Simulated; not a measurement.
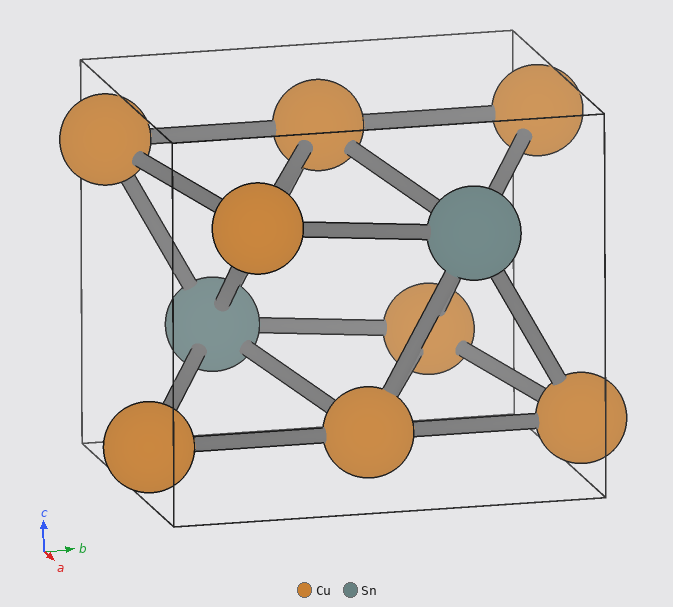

Shown here is a ball-and-stick view of the crystal, taken slightly off an axis. The frame is the conventional unit cell; atoms at its boundary are shown with their periodic copies.

Cell: a = 4.237 Å, b = 5.444 Å, c = 4.798 Å, α = 90.00°, β = 90.86°, γ = 90.00°.

### Determine the stoichiometry.

Cu3Sn. The cell holds 6 Cu, 2 Sn, counting shared atoms by their share.

### Determine the space group.

P2_1/m (No. 11), with Cu on 2e, Cu on 4f and Sn on 2e.

### Is the bonded network molecular, chain-like, layered or three-dimensional?

The bonds build a three-dimensional framework.

Provenance: a structure based on an entry of the Crystallography Open Database. Later steps of the study changed the cell or its atoms. The atoms were relaxed in a fixed cell with the program, DFT PBEsol, scalar-relativistic, plane waves, PAW.

Time and hardware: the PBEsol relaxation behind this (8 atoms in its input) needed 2 min of wall time on 2 threads of Arm Neoverse V2, with a peak memory of 1.3 GiB. The host was shared, so the time is rough. The program was a development build.
